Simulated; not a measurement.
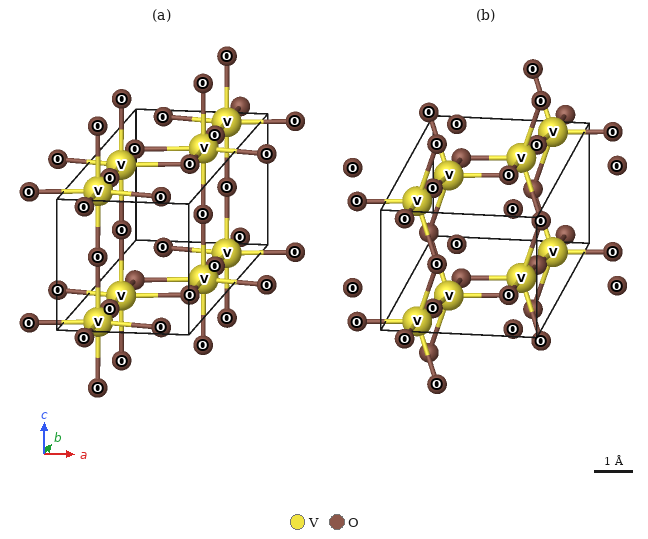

The structure of crystalline V$_{2}$O$_{5}$ (a generated structure, set up in P2/m) before (left) and after (right) a relaxation, at one scale.

Style: ball-and-stick. Shown: the conventional cell (2 times the calculation's cell), slightly off an axis. Lengths and directions refer to the drawn axes.

Case: Ta → V on all its sites, cell and atoms relaxed.

Computed with an electronic-structure code, DFT r2SCAN, scalar-relativistic, plane waves, PAW. Set-up: plane-wave cutoff 500 eV; k-point mesh 10 × 10 × 6; occupations gaussian; smearing width 0.01 eV; no spin polarisation; cell and atoms relaxed; force threshold 0.01 eV/Å; at most 60 steps.

Q: What changed between the two?

A: The run was cut off at its time limit before the relaxation converged, so the last structure is only a point on the way. The largest moves relative to the cell, 0.38 Å, are those of O atoms. Largest moves by element: O 0.38 Å, V 0.25 Å. The volume changes by +13.1 %, with a 3.612 → 4.323 Å (+19.7 %), b 12.151 → 12.603 Å (+3.7 %), c 3.604 → 3.308 Å (−8.2 %), γ 90.0° → 96.9°. Some distances before and after: O–V 1.857 → 2.789 Å, O–V 1.856 → 1.615 Å, O–V 2.114 → 2.334 Å, V–V 3.120 → 3.052 Å. Near contacts open, among them: O–V (1.86 → 2.79 Å). Among the angles between lasting bonds that change: O–V–O 175.3° → 136.3°, V–O–V 175.3° → 136.3°, O–V–O 89.5° → 107.2°. The space group (tolerance 0.01 Å) goes from Cmmm (No. 65) to P2/m (No. 10). The energy falls by 0.482 eV per cell of the calculation in 20 accepted moves (23 points after the start). The largest force component goes from 0.045 to 0.012 eV/Å. The pressure goes from −0.02 to 1.03 GPa. The line search rejected the trial steps at points 12, 17 of the run, counted from 0. The SCF was repeated once at an unchanged geometry on a basis and grid sized afresh for the cell, which shifted the energy by 67.9 meV per cell of the calculation at most. The run took 12 min on 2 threads of Intel(R) Xeon(R) Platinum 8375C CPU @ 2.90GHz (Ice Lake), with other jobs on the host, peak memory 0.99 GiB.
